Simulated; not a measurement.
System: NaAu₂, space group Fd-3m (No. 227).

Structure:
```cif
data_structure
_symmetry_space_group_name_H-M 'P 1'
_symmetry_Int_Tables_number 1
_cell_length_a 5.5513
_cell_length_b 5.5513
_cell_length_c 5.5513
_cell_angle_alpha 60.000
_cell_angle_beta 60.000
_cell_angle_gamma 60.000
_cell_volume 120.97
loop_
_atom_site_label
_atom_site_type_symbol
_atom_site_fract_x
_atom_site_fract_y
_atom_site_fract_z
_atom_site_occupancy
Na1 Na 0.50000 0.50000 0.50000 1
Na2 Na 0.75000 0.75000 0.75000 1
Au1 Au 0.12500 0.12500 0.12500 1
Au2 Au 0.62500 0.12500 0.12500 1
Au3 Au 0.12500 0.12500 0.62500 1
Au4 Au 0.12500 0.62500 0.12500 1
```

Input of one of the runs behind the figure:
```
crystal:
  lattice:
    - [0.0, 3.9642329268, 3.9642329268]
    - [3.9642329268, 0.0, 3.9642329268]
    - [3.9642329268, 3.9642329268, 0.0]
  atoms:
    - { symbol: Na, position: [0.5, 0.5, 0.5] }
    - { symbol: Na, position: [0.75, 0.75, 0.75] }
    - { symbol: Au, position: [0.125, 0.125, 0.125] }
    - { symbol: Au, position: [0.625, 0.125, 0.125] }
    - { symbol: Au, position: [0.125, 0.125, 0.625] }
    - { symbol: Au, position: [0.125, 0.625, 0.125] }
basis:
  ecutwfc: 500
kpoints:
  mp_grid: { grid: [8, 8, 8] }
hamiltonian:
  xc: r2scan
scf:
  occupations: { method: gaussian, width: 0.1 }
output:
  forces: true
  stress: true
  eigenvalues: true
```

Command:
```bash
dft run input.yaml --threads 1 --pin off --max-ram 2560MiB --backend cpu --events-out ev --progress --plain --runs-dir out
```

Calculation: third-order Birch-Murnaghan fit to density functional energies at scaled volumes of the given relaxed cell, shape and atoms relaxed at each volume (as far as symmetry leaves them free); energies count from the fitted minimum; plane waves with PAW datasets, Γ-centred k mesh. Level: r2SCAN, no spin polarisation.

- wave cutoff: 500 eV
- k mesh: 8×8×8
- occupations: Gaussian
- smearing width: 0.1 eV

What does the calculation give for the energy above the minimum and pressure against volume? The volume takes the values 18.952, 19.556, 20.161, 20.766, 21.371 Å³/atom.

A third-order Birch–Murnaghan fit gives V0 = 20.17 Å³/atom, B0 = 82.9 GPa and B′ = 5.5. The energy above the minimum is 21.6 meV/atom at volume 18.952 Å³/atom and 16.4 meV/atom at 21.371 Å³/atom; the lowest computed point is at volume 20.161 Å³/atom (0.0 meV/atom). The pressure falls from 6.10 GPa at volume 18.952 Å³/atom to −4.11 GPa at 21.371 Å³/atom, and changes sign near 20.16 Å³/atom. The solid is metallic at every point.

```
volume (Å³/atom)  energy above the minimum (meV/atom)  pressure (GPa)
          18.952                                 21.6            6.10
          19.556                                  5.1            2.76
          20.161                                  0.0            0.01
          20.766                                  4.3           -2.26
          21.371                                 16.4           -4.11
```

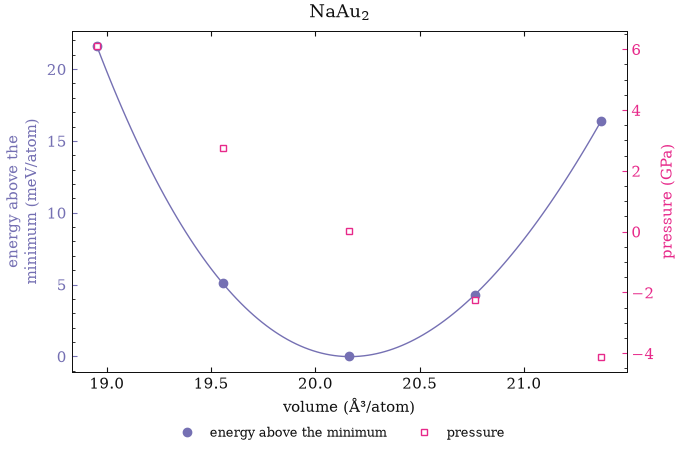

Wall times with 6 atoms in the input, where recorded: r2SCAN single point (4 runs), 24 to 26 s each on one thread (processor not recorded); r2SCAN cell relaxation, 97 s on one thread of Arm Neoverse V2. Each time covers all that its run computed. Some hosts were shared, so the times are rough. The program was a development build.
